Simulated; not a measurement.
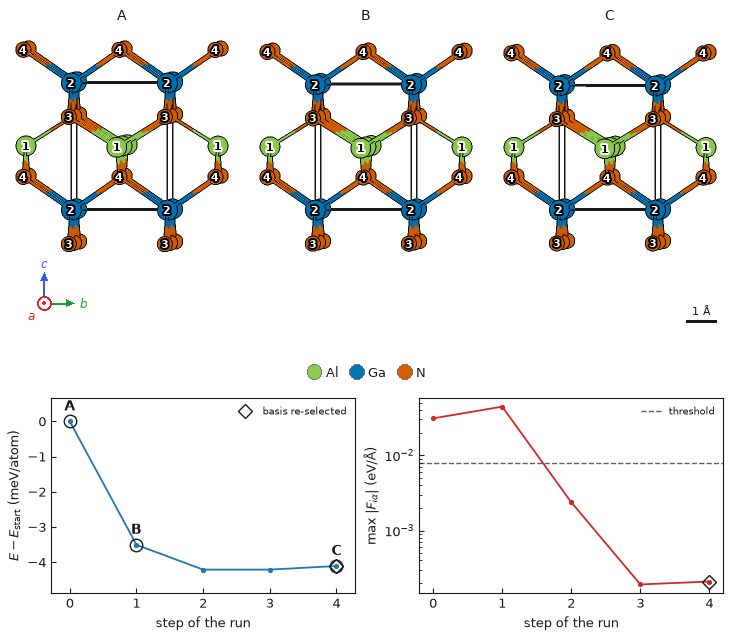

Frames of a relaxation of crystalline AlGaN2 (set up in P-4m2), marked on the history of the run. A ball-and-stick model of the cell of the calculation, seen from a free direction.

Case: biaxial strain in the a-b plane of +4.0 %; c and atoms relaxed.

All numbers below come from DFT r2SCAN, scalar-relativistic, plane waves, PAW.

The input:
```yaml
crystal:
  lattice:
    - [3.2640674822, 0.0, 0.0]
    - [0.0, 3.2640674822, 0.0]
    - [0.0, 0.0, 4.316220178]
  atoms:
    - { symbol: Al, position: [0.5, 0.5, 0.5] }
    - { symbol: Ga, position: [0.0, 0.0, 0.0] }
    - { symbol: "N", position: [0.5, 0.0, 0.7384412897] }
    - { symbol: "N", position: [0.0, 0.5, 0.2615587103] }
basis:
  ecutwfc: 500
kpoints:
  mp_grid: { grid: [8, 8, 6] }
hamiltonian:
  xc: r2scan
scf:
  occupations: { method: gaussian, width: 0.02 }
output:
  forces: true
  stress: true
  eigenvalues: true
relax:
  adjacent_minimum: "off"
  f_tol: 0.008
  max_steps: 40
  cell: { stress_tol: 0.015, fix: [a, b, gamma] }
```

Command:
```bash
dft run input.yaml --threads 1 --pin off --max-ram 2560MiB --backend cpu --events-out ev --progress --plain --runs-dir out
```

**Describe the path.**

The energy falls by 4.1 meV per atom in 3 accepted moves (4 points after the start). Largest force component: 0.031 eV/Å at the start, 0.00021 eV/Å at the end. Pressure: −10.21 GPa at the start and −6.59 GPa at the end. The SCF was repeated once at an unchanged geometry on a basis and grid sized afresh for the cell, which shifted the energy by 0.1 meV per atom at most. No atom moves by more than 0.005 Å relative to the cell. The volume changes by −2.3 %, with a = b unchanged at 3.264 Å, c 4.316 → 4.218 Å (−2.3 %). Among the contacts that change: Al1–N3 1.929 → 1.915 Å, Ga2–N3 1.984 → 1.972 Å. The space group stays P-4m2 (No. 115). Energy changes below include the shifts from bases selected anew. From step 0 to 1: volume −1.4 %, energy −3.5 meV per atom. From step 1 to 4: volume −0.9 %, energy −0.6 meV per atom.

The r2SCAN cell relaxation behind this (4 atoms in its input) took 2 min of wall time on one thread of Intel Xeon at 2.5 GHz (Skylake/Cascade Lake), with a peak memory of 0.49 GiB. The host was shared, and the program was a development build.
